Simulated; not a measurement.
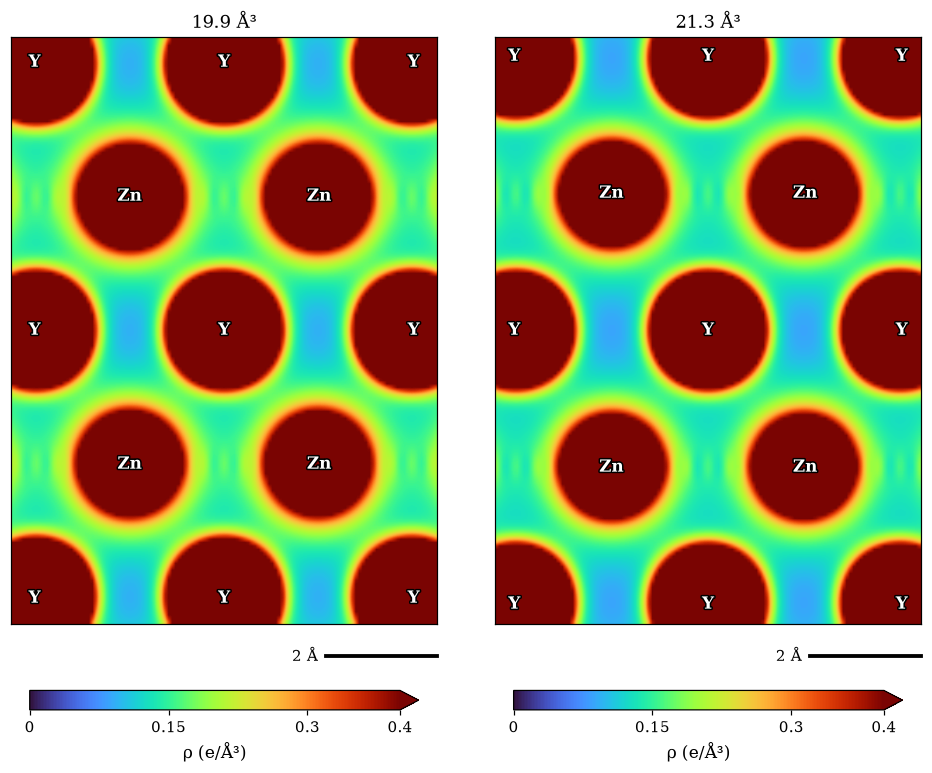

YZn. The valence charge density (pseudo) of cells scaled evenly to different volumes (given per atom above each panel), on the (101̄) plane of each (indices in the axes of the cell below), at one length scale and on one colour scale.

Computed without spin polarisation.

Theory: DFT r2SCAN, scalar-relativistic, plane waves, PAW.

Core electrons are frozen (PAW), and the valence fields are smoothed inside the atomic spheres.

The largest cell:

```yaml
crystal:
  lattice:
    - [3.49181, 0.00000, 0.00000]
    - [0.00000, 3.49181, 0.00000]
    - [0.00000, 0.00000, 3.49181]
  atoms:
    - { symbol: Y, position: [0.00000, 0.00000, 0.00000] }
    - { symbol: Zn, position: [0.50000, 0.50000, 0.50000] }
```

| volume (Å³/atom) | Y–Zn contact in the plane (Å) | ρ at its midpoint (e/Å³) | pressure (GPa) | 
| --- | --- | --- | --- |
| 19.93 | 2.958 | 0.174 | 10.8 | 
| 20.61 | 2.991 | ? | ? | 
| 21.29 | 3.024 | 0.159 | 4.6 | 

### What values belong in the row with question marks?

Over the known rows ln ρ falls by 1.37 per Å of Y–Zn distance (the line through the two), which gives 0.166 e/Å³ at 2.991 Å; the calculation gives 0.166 e/Å³. For the pressure, a straight line in volume between the neighbouring rows gives 7.7 GPa; the calculation gives 7.5.

Run times: 3 timed runs behind this (r2SCAN single point; inputs of 2 atoms) needed 9.2 to 9.8 s of wall time each, on one thread of Arm Neoverse V2. Launch command: `dft run input.yaml --threads 1 --pin off --max-ram 2560MiB --backend cpu --events-out ev --progress --plain --runs-dir out`. The hosts were shared, so the times are rough. The program was a development build.
